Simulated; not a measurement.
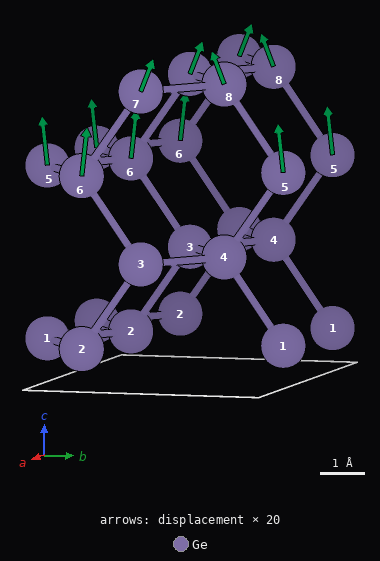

This is a constrained relaxation of a slab of composition Ge (cut from the Fd-3m phase). The starting structure is drawn; green arrows show the displacements, 20 times their true length.

A ball-and-stick model of the 2 × 1 repeat of the cell, outlined in the plane, without the vacuum, seen slightly off an axis.

Case: clean slab, lower half held. The slab is the (1 1 0) face of Ge. 4 atoms are held fixed.

Method: DFT PBEsol, scalar-relativistic, plane waves, PAW.

The input:
```yaml
crystal:
  lattice:
    - [4.013369413, 0.0, 0.0]
    - [0.0, 5.6757614546, 0.0]
    - [0.0, 0.0, 23.0200541195]
  atoms:
    - { symbol: Ge, position: [0.5, 0.0, 0.3692432675] }
    - { symbol: Ge, position: [0.0, 0.25, 0.3692432675] }
    - { symbol: Ge, position: [0.0, 0.5, 0.4564144225] }
    - { symbol: Ge, position: [0.5, 0.75, 0.4564144225] }
    - { symbol: Ge, position: [0.5, 0.0, 0.5435855775] }
    - { symbol: Ge, position: [0.0, 0.25, 0.5435855775] }
    - { symbol: Ge, position: [0.0, 0.5, 0.6307567325] }
    - { symbol: Ge, position: [0.5, 0.75, 0.6307567325] }
basis:
  ecutwfc: 420
kpoints:
  mp_grid: { grid: [7, 5, 1] }
hamiltonian:
  xc: pbesol
scf:
  occupations: { method: gaussian, width: 0.1 }
output:
  forces: true
  eigenvalues: true
relax:
  adjacent_minimum: "off"
  f_tol: 0.03
  max_steps: 70
  constraints: [{ sites: [0, 1, 2, 3] }]
efield:
  axis: 3
  dipole_correction: true
  ramp_width: 0.04
```

Launched with:
```bash
dft run input.yaml --threads 2 --pin off --max-ram 5120MiB --backend cpu --events-out ev --progress --plain --runs-dir out
```

What did the optimiser do to the structure, and how much energy did it gain?

Answer. The energy falls by 13.7 meV per cell of the calculation in 2 geometry steps. Largest force component left free by the constraints: 0.23 eV/Å at the start, 0.0062 eV/Å at the end. The largest moves, 0.059 Å, are those of Ge5 and Ge6. Ge6 goes along the normal (+c). The cell stays as it was. Near-neighbour distances that change, for instance: Ge3–Ge6 2.458 → 2.502 Å, Ge7–Ge8 2.458 → 2.440 Å, Ge5–Ge8 2.458 → 2.448 Å, Ge5–Ge6 2.458 → 2.465 Å.

Run time: a run of the PBEsol relaxation behind this (8 atoms in its input) took 93 s on 2 threads of Intel Xeon Platinum 8259CL (Skylake/Cascade Lake), with a peak memory of 0.98 GiB. The host was shared with other jobs. The program was a development build.
